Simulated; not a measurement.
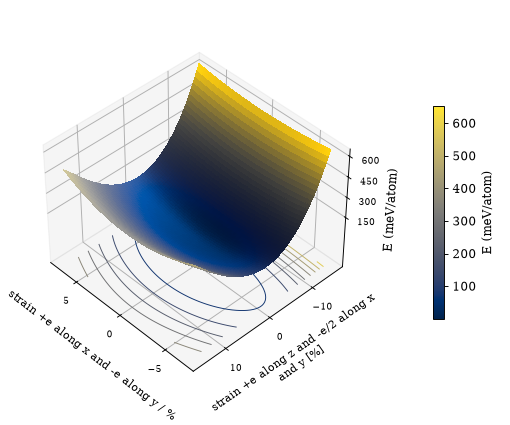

Energy landscape of GaP (R-3m, No. 166; 4 atoms in the cell). The energy is mapped over two homogeneous strains (x along [1 0 0], y along [1 2 0], z along [0 0 1] of the conventional cell). First axis: strain +e along x and -e along y. Second axis: strain +e along z and -e/2 along x and y. Nothing is relaxed (fractional coordinates fixed). The grid has 7 × 7 points. Points are written as (first, second). Energies are in meV/atom, from the lowest grid point. The band gap closes in part of the range. The calculation used an electronic-structure code, DFT LDA, scalar-relativistic, plane waves, PAW. Settings: cutoff 420 eV, k-mesh 9×9×9, gaussian smearing 0.05 eV, no spin polarisation.

The picture shows a relief with its contours projected below. Between grid points the surface is interpolated. 

**What does the map say about the system?**

The lowest grid point is at (0.00 %, 0 %). It is the only kind of minimum in the scanned range. The highest grid point, (7.00 %, −15 %), lies 652 meV/atom above the lowest. Round the minimum the contours are nearly round: the two directions are equally stiff and uncoupled.

The input of one point:

```yaml
crystal:
  lattice:
    - [1.8972662911, 1.0953872039, 6.3004910352]
    - [-1.8972662911, 1.0953872039, 6.3004910352]
    - [0.0, -2.1907744078, 6.3004910352]
  atoms:
    - { symbol: Ga, position: [0.4359784395, 0.4359784395, 0.4359784395] }
    - { symbol: Ga, position: [0.5640215605, 0.5640215605, 0.5640215605] }
    - { symbol: P, position: [0.0580350955, 0.0580350955, 0.0580350955] }
    - { symbol: P, position: [0.9419649045, 0.9419649045, 0.9419649045] }
basis:
  ecutwfc: 420
kpoints:
  mp_grid: { grid: [9, 9, 9] }
hamiltonian:
  xc: lda
  pseudopotentials: { kind: paw, paw: { folder: soft_1 } }
scf:
  occupations: { method: gaussian, width: 0.05 }
output:
  forces: true
  stress: true
  eigenvalues: true
  write_density: true
  write_potential: true
  elf: true
  volumetric_format: npy
```

Each point was launched as `dft run input.yaml --threads 1 --pin off --max-ram 2048MiB --backend cpu --events-out ev --progress --plain --runs-dir out`. Time for the 49 points that were run: 15 min on 1 thread of Intel(R) Xeon(R) Platinum 8259CL CPU @ 2.50GHz (Skylake/Cascade Lake), on a shared host.
